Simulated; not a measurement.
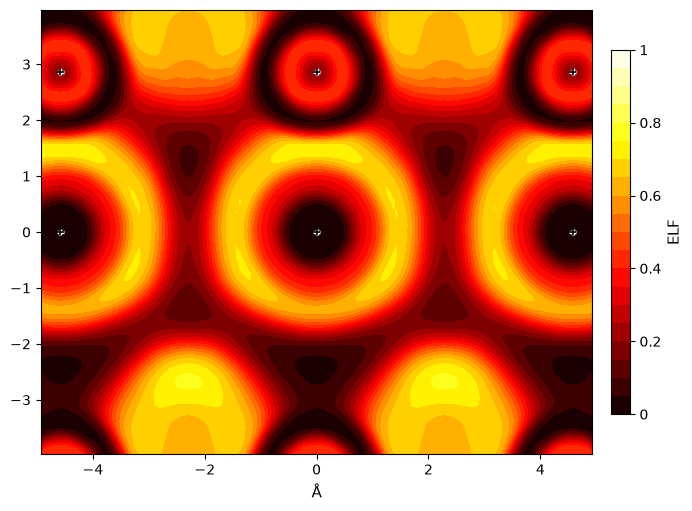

The electron localisation function on a plane through atoms (crosses mark nuclei in the plane).

Computed with an electronic-structure code, Kohn-Sham DFT of a periodic cell, PBE0, built-in PAW.

Candidates:
A. Mg$_{3}$Sb$_{2}$, a = 4.58 Å, b = 4.58 Å, c = 7.24 Å, α = 90.00°, β = 90.00°, γ = 120.00°. Space group P-3m1; not relaxed (largest force 0.4 eV/Å).
B. WO$_{3}$, a = 3.81 Å, b = 3.81 Å, c = 3.81 Å, α = 90.00°, β = 90.00°, γ = 90.00°. Space group Pm-3m; a cell that goes back to a database of computed crystals (as listed there, or changed since), not necessarily the ambient phase; computed pressure about −5 GPa in this cell.
C. GaP, a = 5.45 Å, b = 5.45 Å, c = 5.45 Å, α = 90.00°, β = 90.00°, γ = 90.00°. Space group F-43m.

**Which candidate gave the map?**

Candidate A: Mg$_{3}$Sb$_{2}$ on the (010) plane of the conventional cell, which holds Sb and Mg. Mg–Sb (2.86 Å): the ELF peaks at about 0.75 in the valence shell of Sb, 1.5 Å from its nucleus, and is about 0.75 at the midpoint.

Time and hardware: 3 timed runs behind this (PBE0 band structure; inputs of 2 to 5 atoms) needed 42 s to 2.2 min of wall time each, on one NVIDIA H100 GPU, with 2 threads of AMD EPYC 7R13 (Zen 3). The hosts were shared, and the program was a development build.
